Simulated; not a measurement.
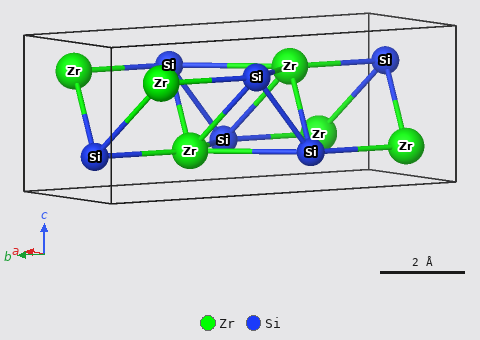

Normal modes of crystalline ZrSi, at the zone centre. Style: ball-and-stick. Shown: the conventional cell (2 times the calculation's cell), from a free direction. Lengths and directions refer to the drawn axes.

Level of theory: DFT PBE, scalar-relativistic, plane waves, PAW. (plane-wave cutoff 420 eV; k-point mesh 14 × 14 × 12; occupations fermi dirac; smearing width 0.15 eV; no spin polarisation)

The frequencies depend somewhat on the k-mesh and the smearing.

### Which optical modes does it have, at what frequencies, and is it stable there?

The calculation's cell holds 4 atoms, so there are 9 optical modes, in 9 levels. The optical modes span 2B₃g + 2B₁g + 2A_g + B₂u + B₁u + B₃u. No level is unstable.

| level | symmetry | frequency (cm⁻¹) | activity |
| --- | --- | --- | --- |
| 1 | B₃g | 156 | Raman-active |
| 2 | B₁g | 157 | Raman-active |
| 3 | A_g | 188 | Raman-active |
| 4 | B₂u | 299 | infrared-active |
| 5 | B₁u | 303 | infrared-active |
| 6 | B₁g | 310 | Raman-active |
| 7 | B₃u | 345 | infrared-active |
| 8 | A_g | 356 | Raman-active |
| 9 | B₃g | 389 | Raman-active |

In this calculation the crystal has no gap, so free carriers would screen its infrared response.

The displacement patterns, 6 of the levels:

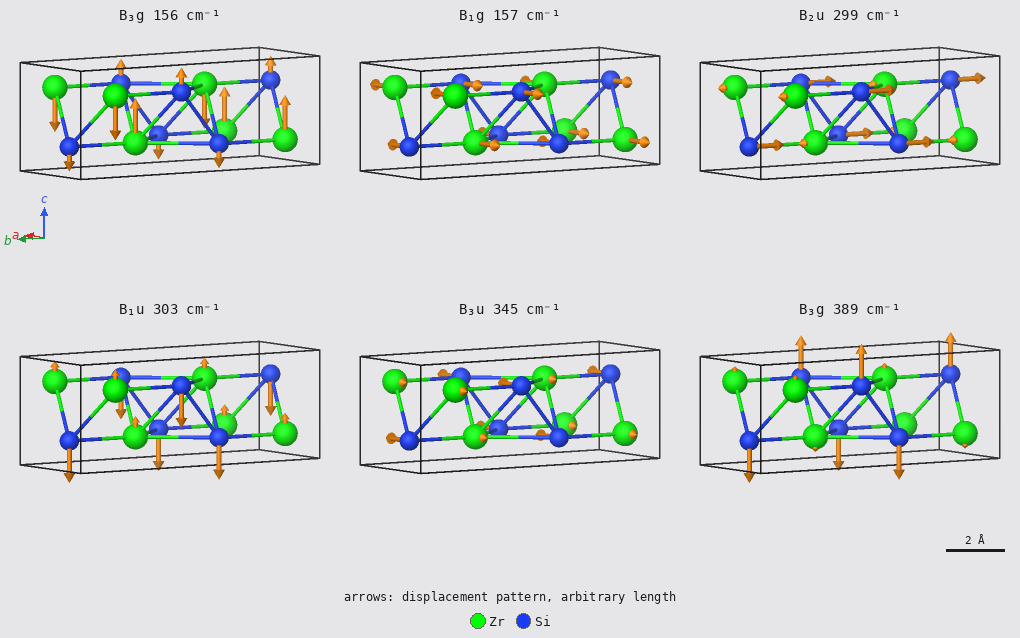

Cost: the PBE phonon run behind this took 25 min of wall time on one thread of AMD EPYC 9R45 (Zen 5), with a peak memory of 2.1 GiB. Command: `dft run input.yaml --threads 1 --pin off --max-ram 2560MiB --backend cpu --events-out ev --progress --plain --runs-dir out`. The host was shared with other jobs. The program was a development build.
